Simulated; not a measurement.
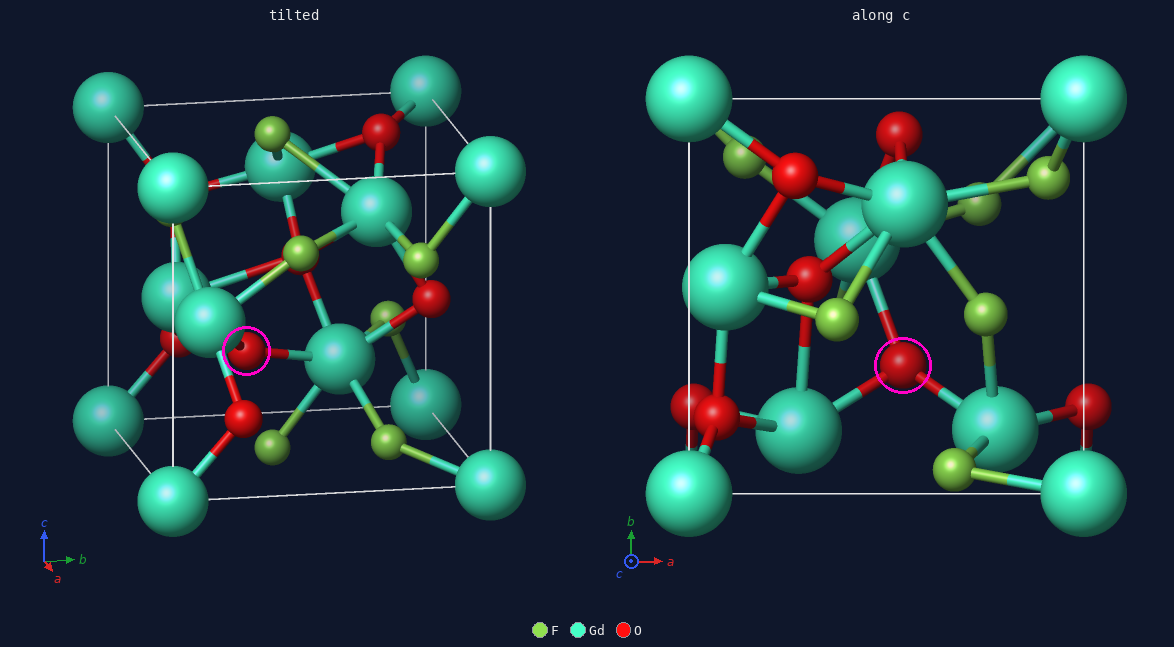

A ball-and-stick rendering, viewed slightly off an axis and along the c axis. Lines trace the edges of the simulation cell.

The box has a = 6.640 Å, b = 6.640 Å, c = 6.640 Å, α = 90.00°, β = 90.00°, γ = 90.00°.

The composition is GdOF.

### Describe the connectivity.

The bonds build a three-dimensional framework.

### Describe the circled atom and its bonds.

It is an oxygen atom, bonded to three Gd at about 2.2 to 2.3 Å.

### Is the arrangement of atoms in the cell ordered?

No. The atoms show no order inside the cell (space group P1); it is a periodic model of a disordered solid.

Its origin is a structure based on an entry of the Materials Project. It was relaxed with DFT PBE, scalar-relativistic, plane waves, PAW under a constraint or pressure on the cell, so some stress remains.

Cost: the PBE cell relaxation behind this (18 atoms in its input) took 21 s of wall time on 8 threads of Intel Xeon Platinum 8488C (Sapphire Rapids), with a peak memory of 0.68 GiB. The host was shared with other jobs. The program was a development build.
